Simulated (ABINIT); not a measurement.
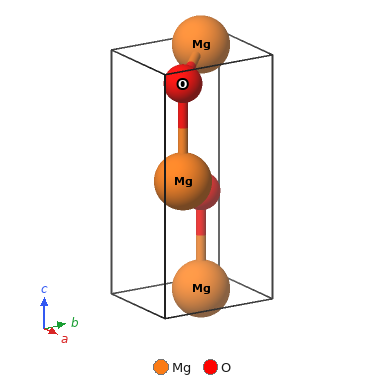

System: MgO, space group P6_3mc (No. 186). The picture shows the conventional cell.

The given structure:
```yaml
crystal:
  lattice:
    - [3.30779, 0.00000, 0.00000]
    - [-1.65389, 2.86463, 0.00000]
    - [0.00000, 0.00000, 4.98288]
  atoms:
    - { symbol: Mg, position: [0.66667, 0.33333, 0.50216] }
    - { symbol: Mg, position: [0.33333, 0.66667, 0.00216] }
    - { symbol: O, position: [0.66667, 0.33333, 0.90244] }
    - { symbol: O, position: [0.33333, 0.66667, 0.40244] }
```

Method: plane-wave DFT, no spin polarisation; energies at scaled volumes of the given cell, shape and fractions fixed, counted from the fit's minimum, third-order Birch-Murnaghan fit (ABINIT 10.8.3). Level: PBE.

```json
{"setting": "k mesh", "value": "9×9×6"}
{"setting": "occupations", "value": "Fermi–Dirac"}
{"setting": "smearing width", "value": "0.05 eV"}
{"setting": "potentials", "value": "JTH PAW PBE v2.0"}
{"setting": "wave cutoff", "value": "625.9 eV"}
{"setting": "program settings", "value": "ecut fine grid 1224.51 eV"}
```

Predict the energy and pressure against volume. The volume takes the values 11.10, 11.33, 11.57, 11.80, 12.04, 12.28, 12.51 Å³/atom.

A third-order Birch–Murnaghan fit gives V0 = 12.15 Å³/atom, B0 = 115 GPa and B′ = 4.0. The energy is 38.12 meV/atom at volume 11.10 Å³/atom and 3.72 meV/atom at 12.51 Å³/atom; the lowest computed point is at volume 12.04 Å³/atom (0.36 meV/atom). The pressure falls from 12.34 GPa at volume 11.10 Å³/atom to −3.34 GPa at 12.51 Å³/atom, and changes sign near 12.14 Å³/atom.

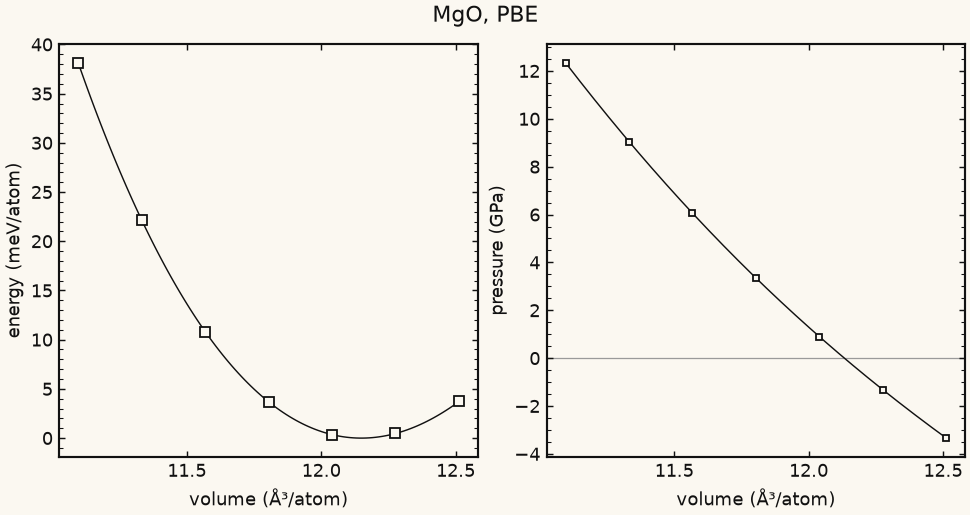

Keep in mind: pressures at fixed basis lie under the slope of the energies; shape and atomic fractions are frozen while scaling, which makes layered, chain and framework solids too stiff.

Run time: the PBE equation of state behind this (4 atoms in its input) needed 5.8 min of wall time on one thread of Arm Neoverse V1. Command: `abinit run.abi > log 2>&1`. The host was shared with other jobs.
